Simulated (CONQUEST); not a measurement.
System: CdGa₂Se₄, space group I-4 (No. 82).

The given structure:
```cif
data_structure
_symmetry_space_group_name_H-M 'P 1'
_symmetry_Int_Tables_number 1
_cell_length_a 5.7430
_cell_length_b 5.7430
_cell_length_c 10.7300
_cell_angle_alpha 90.000
_cell_angle_beta 90.000
_cell_angle_gamma 90.000
_cell_volume 353.90
loop_
_atom_site_label
_atom_site_type_symbol
_atom_site_fract_x
_atom_site_fract_y
_atom_site_fract_z
_atom_site_occupancy
Cd1 Cd 0.00000 0.00000 0.00000 1
Cd2 Cd 0.50000 0.50000 0.50000 1
Se1 Se 0.24000 0.75000 0.37000 1
Se2 Se 0.74000 0.25000 0.87000 1
Se3 Se 0.25000 0.24000 0.63000 1
Se4 Se 0.75000 0.74000 0.13000 1
Se5 Se 0.26000 0.75000 0.87000 1
Se6 Se 0.76000 0.25000 0.37000 1
Se7 Se 0.25000 0.26000 0.13000 1
Se8 Se 0.75000 0.76000 0.63000 1
Ga1 Ga 0.00000 0.00000 0.50000 1
Ga2 Ga 0.50000 0.50000 0.00000 1
Ga3 Ga 0.00000 0.50000 0.25000 1
Ga4 Ga 0.50000 0.00000 0.75000 1
```

Computed with CONQUEST 1.3: DFT in numerical atomic orbitals with pseudopotentials, no spin polarisation; energies at scaled volumes of the given cell, shape and fractions fixed, counted from the fit's minimum, third-order Birch-Murnaghan fit. Level: LDA.

```tsv
setting	value
k mesh	3×3×2
occupations	Fermi–Dirac
smearing width	0.05 eV
potentials	PseudoDojo NC LDA
program settings	basis DZP, grid points 60,60,100
```

Describe the result: the energy against volume. The volume takes the values 23.76, 24.27, 24.77, 25.28, 25.78, 26.29, 26.80 Å³/atom.

A third-order Birch–Murnaghan fit gives V0 = 26.33 Å³/atom, B0 = 59 GPa and B′ = 4.6. The energy is 56.08 meV/atom at volume 23.76 Å³/atom and 1.41 meV/atom at 26.80 Å³/atom; the lowest computed point is at volume 26.29 Å³/atom (0.07 meV/atom), in a single well.

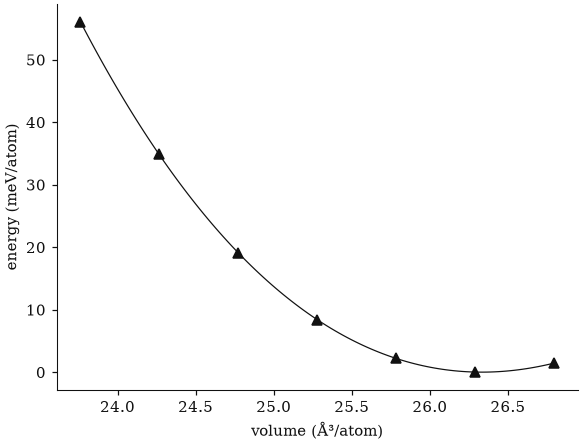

Keep in mind: shape and atomic fractions are frozen while scaling, which makes layered, chain and framework solids too stiff.

Cost: the LDA equation of state behind this needed 24 min on one thread of AMD EPYC 7R43 (Zen 3). The host was shared with other jobs, which can slow a run.
